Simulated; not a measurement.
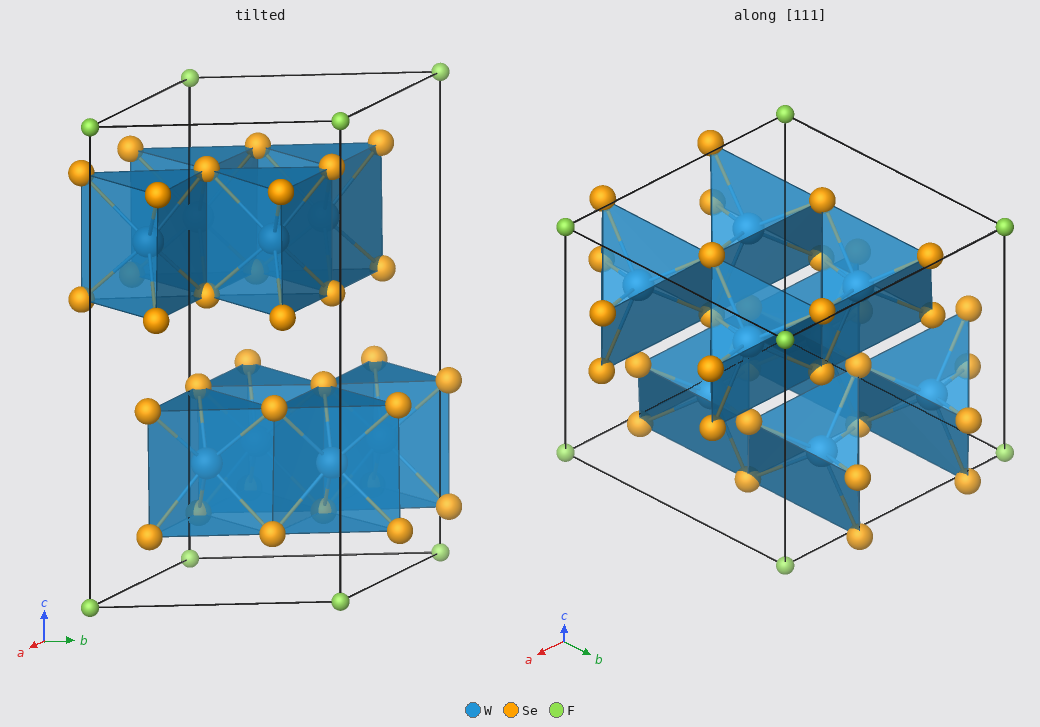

Polyhedral drawing of the structure, looking slightly off an axis and along [111]. The edges of the simulation cell are marked. A few atoms beyond the faces are included.

Its composition is W8Se16F. Within 0.01 Å the space group is P-3m1 (No. 164), primitive hexagonal. The cell has 25 atoms, namely 8 W, 16 Se, 1 F. The polyhedra are WSe6 trigonal prisms; they share edges. W is linked to six Se in a trigonal prismatic arrangement. Se is linked to three W in a trigonal pyramidal arrangement. Some metal-metal contacts may not be counted. The contacts within bonding distance build WSe2 layers parallel to (001); F atoms get no bond from the drawing's distance rule.

Origin of the cell: a structure listed in the Materials Project, repeated into a supercell with a point defect put in. The atoms were relaxed in a fixed cell with DFT PBE+D3(BJ), scalar-relativistic, plane waves, PAW.

The PBE+D3(BJ) relaxation behind this (25 atoms in its input) took 11 min of wall time on 4 threads of Intel Xeon Platinum 8259CL (Skylake/Cascade Lake), with a peak memory of 3.2 GiB. The host was shared, and the program was a development build.
